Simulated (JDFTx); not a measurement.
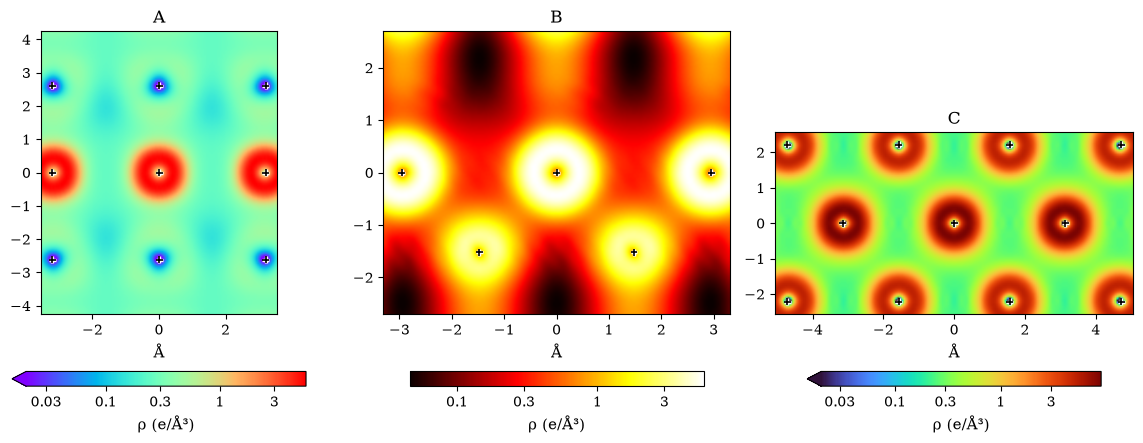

The valence charge density (pseudo) of 3 systems, each on a plane through atoms (crosses mark nuclei in the plane).

Method: Kohn-Sham DFT of a periodic cell, PBEsol, PseudoDojo-SR-PBEsol-0.4.1-standard (JDFTx).

System 1: WN2, the (011) plane of the conventional cell. Space group P-6m2; a structure from a database of computed crystals, not necessarily the ambient phase; computed pressure about −19 GPa in this cell.

```yaml
crystal:
  lattice:
    - [2.95479, 0.00000, 0.00000]
    - [-1.47739, 2.55892, 0.00000]
    - [0.00000, 0.00000, 3.95244]
  atoms:
    - { symbol: W, position: [0.66667, 0.33333, 0.50000] }
    - { symbol: N, position: [0.00000, 0.00000, 0.18175] }
    - { symbol: N, position: [0.00000, 0.00000, 0.81825] }
```

System 2: NbRu, the (101̄) plane of the conventional cell. Space group Pm-3m.

```
Ru Nb
1.0
     3.14097    0.00000    0.00000
     0.00000    3.14097    0.00000
     0.00000    0.00000    3.14097
Ru Nb
1 1
Direct
  0.50000 0.50000 0.50000
  0.00000 0.00000 0.00000
```

System 3: Si2W, the (100) plane of the conventional cell. Space group I4/mmm.

Match each panel to its system.

Panel A is system 3, Si2W: the plane holds W and Si. Si–W (2.61 Å): ρ at the midpoint is about 0.42 e/Å³. Panel B is system 1, WN2: the plane holds W and N. W–N (2.12 Å): ρ at the midpoint is about 0.74 e/Å³. Panel C is system 2, NbRu: the plane holds Ru and Nb. Nb–Ru (2.72 Å): ρ at the midpoint is about 0.36 e/Å³.

Wall time of the runs: PBEsol equation of state (2 runs, 2 to 3 atoms), 48 to 67 s each; PBEsol cell relaxation (3 atoms), 5.4 min. They ran on one thread of Intel Xeon 6975P-C (Granite Rapids). Launch command of the longest: `jdftx -c 1 -i Si2W.in -o Si2W.out`. This isn't a like-for-like benchmark. The hosts were shared with other jobs.
